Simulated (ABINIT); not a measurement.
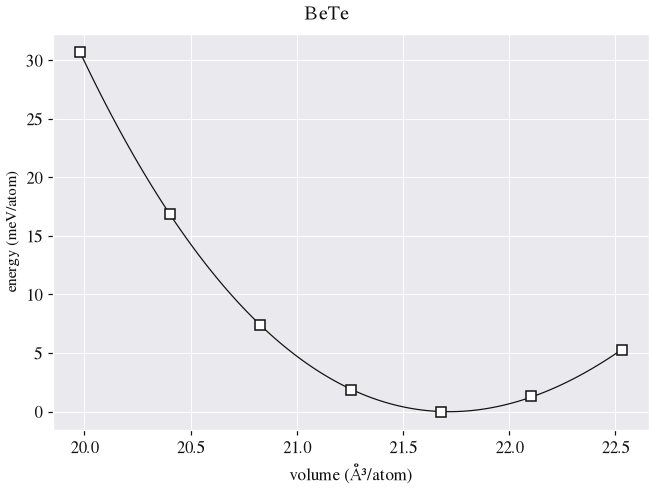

The figure shows the energy against volume for BeTe, space group F-43m (No. 216).

Cell as given: a = 3.917 Å, b = 3.917 Å, c = 3.917 Å, α = 60.00°, β = 60.00°, γ = 60.00°; 2 atoms.

Calculation (ABINIT 10.8.3): plane-wave DFT, no spin polarisation; energies at scaled volumes of the given cell, shape and fractions fixed, counted from the fit's minimum, third-order Birch-Murnaghan fit. Level: AM05 with D4.

k mesh 8×8×8; occupations Fermi–Dirac; smearing width 0.05 eV; potentials JTH PAW PBE v2.0; wave cutoff 517 eV; program settings ecut fine grid 1034.03 eV.

Tabulate the plotted points.

```json
{"volume (Å³/atom)": "19.98", "energy (meV/atom)": "30.69"}
{"volume (Å³/atom)": "20.40", "energy (meV/atom)": "16.86"}
{"volume (Å³/atom)": "20.83", "energy (meV/atom)": "7.40"}
{"volume (Å³/atom)": "21.25", "energy (meV/atom)": "1.87"}
{"volume (Å³/atom)": "21.68", "energy (meV/atom)": "-0.02"}
{"volume (Å³/atom)": "22.10", "energy (meV/atom)": "1.35"}
{"volume (Å³/atom)": "22.53", "energy (meV/atom)": "5.26"}
```

Caveats: pressures at fixed basis lie under the slope of the energies.

Timing: the AM05+D4 equation of state behind this (2 atoms in its input) needed 2.2 min (wall time) on one thread of Intel Xeon Platinum 8259CL (Skylake/Cascade Lake). The host was shared with other jobs, which can slow a run.
